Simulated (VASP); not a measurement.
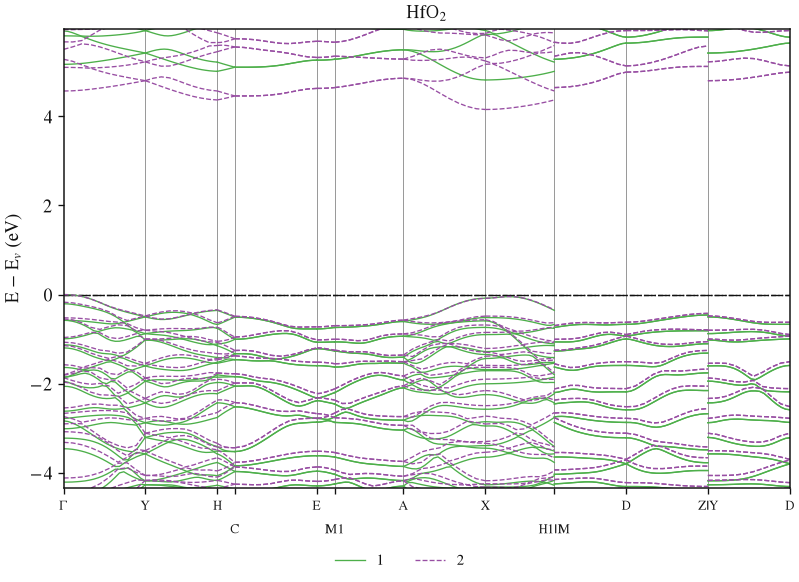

Band structures of monoclinic HfO₂, space group P2_1/c, 12 atoms in the cell (a = 5.12 Å, b = 5.19 Å, c = 5.28 Å, α = 90.00°, β = 99.35°, γ = 90.00°), by two methods on the same cell. Each is counted from its own valence-band top.

**Which curve is which? The methods: LAK, BLYP.**

1 is LAK; 2 is BLYP. LAK gives a gap of 4.82 eV along the path and BLYP gives a gap of 4.16 eV along the path.

Settings. LAK: VASP PAW PBE potentials, release 64 (Hf_pv, O), no spin polarisation, no spin-orbit coupling, 4×4×4 k mesh, 520 eV cutoff, Fermi-Dirac smearing of 0.05 eV (VASP). BLYP: VASP PAW PBE potentials, release 64 (Hf_pv, O), no spin polarisation, no spin-orbit coupling, 5×5×5 k mesh, 520 eV cutoff, Fermi-Dirac smearing of 0.05 eV (VASP 6.6.1).

In reduced coordinates of the cell that was run, Y is (0, 0, 0.5), H is (−0.433, 0, 0.573), C is (−0.5, 0, 0.5), E is (−0.5, 0.5, 0.5), M1 is (−0.567, 0.5, 0.427), A is (−0.5, 0.5, 0), X is (−0.5, 0, 0), H1 is (−0.567, 0, 0.427), M is (−0.433, 0.5, 0.573), D is (0, 0.5, 0.5) and Z is (0, 0.5, 0). The PAW data sets were made with another functional. Spin-orbit coupling is left out, which matters for Hf. LDA, GGA and most meta-GGA functionals understate gaps.

Wall-clock times with 12 atoms in the input: BLYP band structure, 7.7 min on one MPI rank of Intel Xeon 6975P-C (Granite Rapids); LAK band structure, 46 min on one MPI rank of Intel Xeon Platinum 8488C (Sapphire Rapids). Launch command: `mpirun -np 1 vasp_std > vasp.out`. Each time covers all that its run computed. The hosts were shared with other jobs, which can slow a run.
